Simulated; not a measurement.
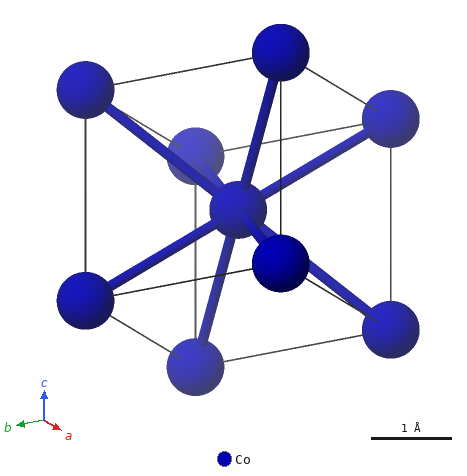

Shown here is a ball-and-stick view of the crystal, taken from a general direction. The lines enclose the conventional unit cell; boundary atoms appear with their images.

Size of the cell: a = 2.80 Å, b = 2.80 Å, c = 2.80 Å, α = 90.00°, β = 90.00°, γ = 90.00°.

Count the atoms in the cell.

Answer. 2 (cobalt), counting shared atoms by their share.

Give the crystal system and centring.

Answer. Body-centred cubic.

Which of the 230 space groups is it?

Answer. Im-3m (No. 229), with Co on 2a.

Give the prototype.

Answer. Body-centred cubic (W type).

What is the coordination of Co?

Answer. Eight Co in a cubic arrangement at about 2.4 Å.

What kind of network do the bonds form?

Answer. The bonds build a three-dimensional framework.

The cell started as a structure listed in the Materials Project. Earlier steps of the study may have refined or changed the cell and positions. It went into a calculation with the program.

Time and hardware: the PBE single point behind this took 11 s of wall time on one thread (processor not recorded). The program was a development build.
